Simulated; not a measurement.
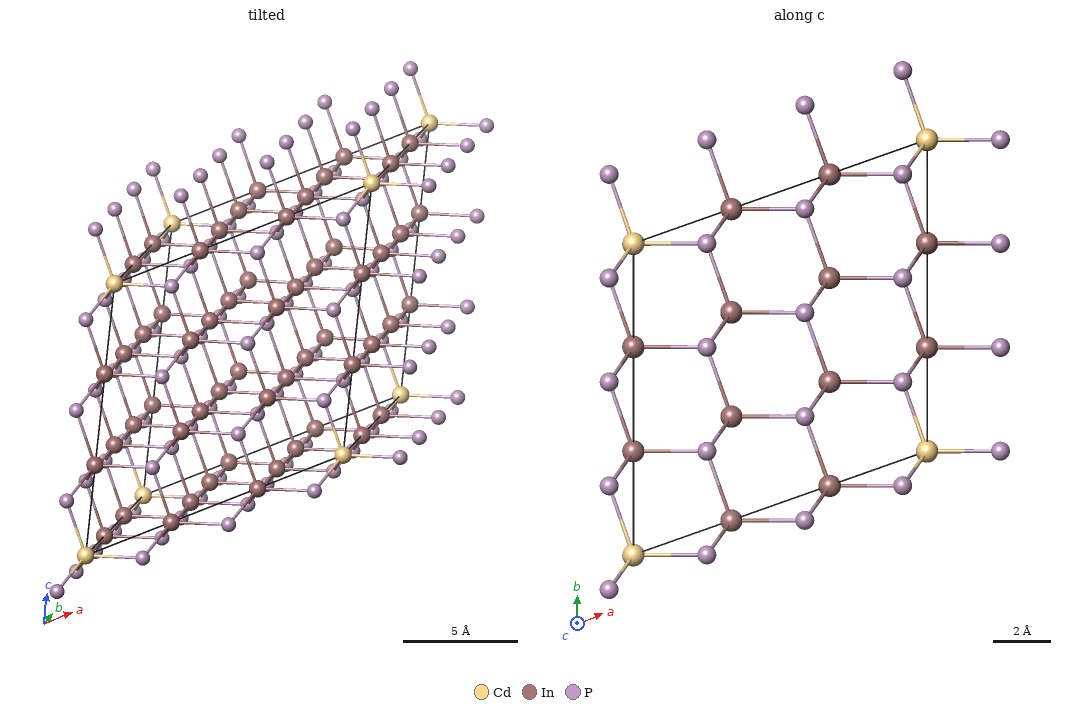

We look at a ball-and-stick model of the crystal slightly off an axis and along the c axis. The parallelepiped is the simulation cell. A few atoms beyond the faces are included.

The composition is CdIn26P27.

What is the coordination of Cd?

Four P in a tetrahedral arrangement at about 2.6 Å.

What lies around In?

Four P in a tetrahedral arrangement at about 2.6 Å.

What extended units do the bonds make?

The bonds build a three-dimensional framework.

The model was built from a structure listed in the Materials Project, repeated into a supercell with a point defect put in. The atoms were relaxed in a fixed cell with the program, DFT PBE, scalar-relativistic, plane waves, PAW.

The PBE relaxation behind this (54 atoms in its input) took 28 min of wall time on 8 threads of AMD EPYC (Zen 3), with a peak memory of 16 GiB. The host was shared, and the program was a development build.
